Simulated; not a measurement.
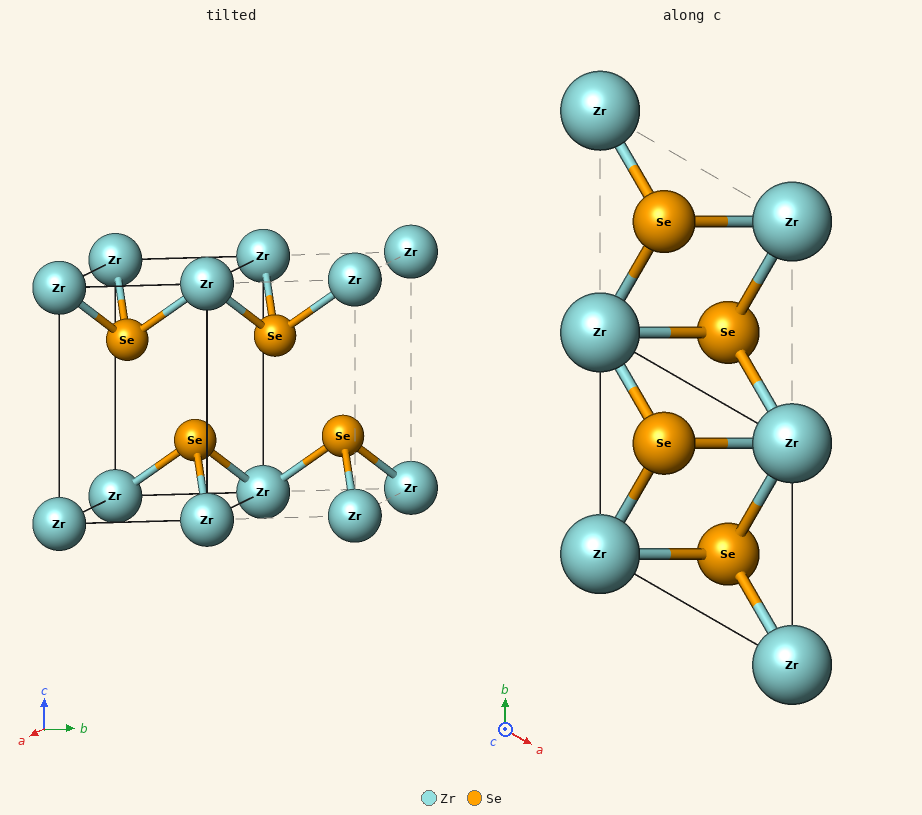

The image is a ball-and-stick drawing of a crystal, viewed slightly off an axis and along the c axis. The solid frame is a single conventional unit cell within a 1×2×1 block. Cell: a = 3.736 Å, b = 3.736 Å, c = 6.036 Å, α = 90.00°, β = 90.00°, γ = 120.00°.

The solid is ZrSe₂. It belongs to space group P-3m1 (No. 164) and has a primitive hexagonal lattice. It belongs to the family called cadmium iodide (CdI₂, 1T) type. Counting shared atoms by their share gives 1 Zr, 2 Se, or 3 atoms. Each Zr atom is coordinated by six Se in an octahedral arrangement at about 2.7 Å. Around each Se lie three Zr in a trigonal pyramidal arrangement at about 2.7 Å. Some metal-metal contacts may not be counted. The contacts within bonding distance build ZrSe2 layers parallel to (001).

Its origin is a structure as deposited in the Crystallography Open Database. The picture shows the end point of a geometry optimisation with DFT PBE+D3(BJ), scalar-relativistic, plane waves, PAW.

Cost: a run of the PBE+D3(BJ) cell relaxation behind this (3 atoms in its input) took 28 s on one thread of AMD EPYC 9R45 (Zen 5). The command was `dft run input.yaml --threads 1 --pin off --max-ram 2560MiB --backend cpu --events-out ev --progress --plain --runs-dir out`. The host was shared, and the program was a development build.
